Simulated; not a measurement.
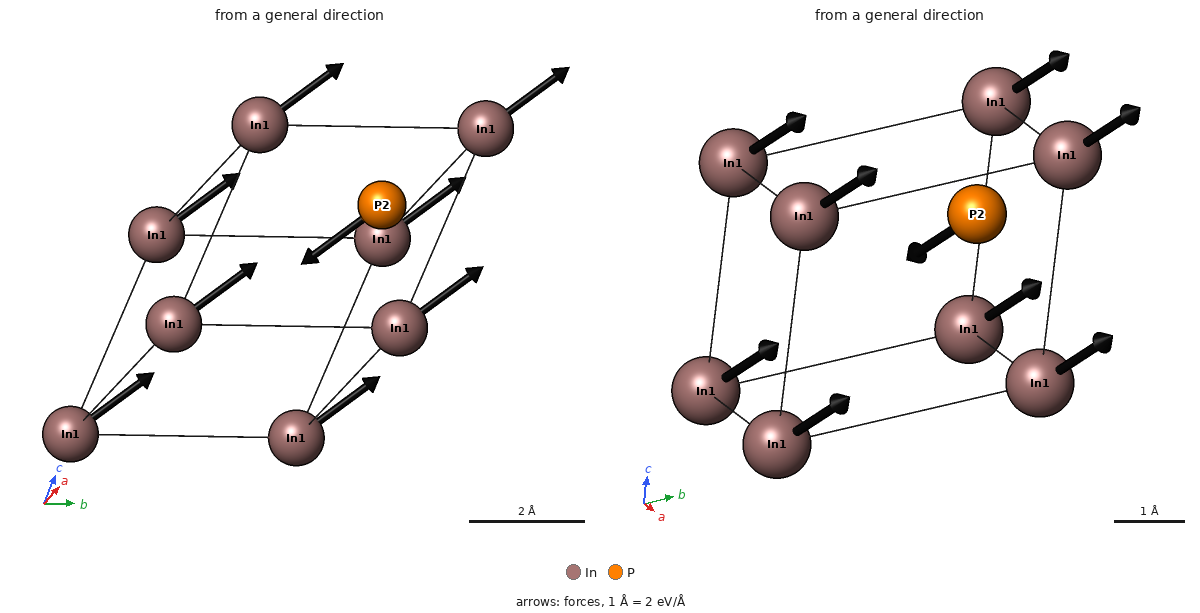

View from two general directions, drawn as a spheres-only model. The wireframe shows the simulation cell. The arrows are the computed forces on the atoms.

System: InP. The calculation used DFT r2SCAN, scalar-relativistic, plane waves, PAW, with a kinetic-energy cutoff of 500 eV, k-point mesh 10×10×10, Gaussian smearing of 0.05 eV, no spin polarisation.

Q: Would an optimiser stop at this geometry?

A: No. The atoms still feel forces of up to about 2.8 eV/Å, far above a usual threshold of 0.01 to 0.03 eV/Å.

Q: Which atom feels the largest force?

A: In1 and P2, about 2.8 eV/Å.

The cell started as a structure as deposited in the Crystallography Open Database. The cell was then strained or its atoms displaced on purpose. It went into a calculation with the program.

A run of the r2SCAN single point behind this (2 atoms in its input) took 16 s (wall time) on one thread of Intel Xeon at 2.7 GHz, with a peak memory of 0.55 GiB. The host was shared, so the time is rough. The program was a development build.
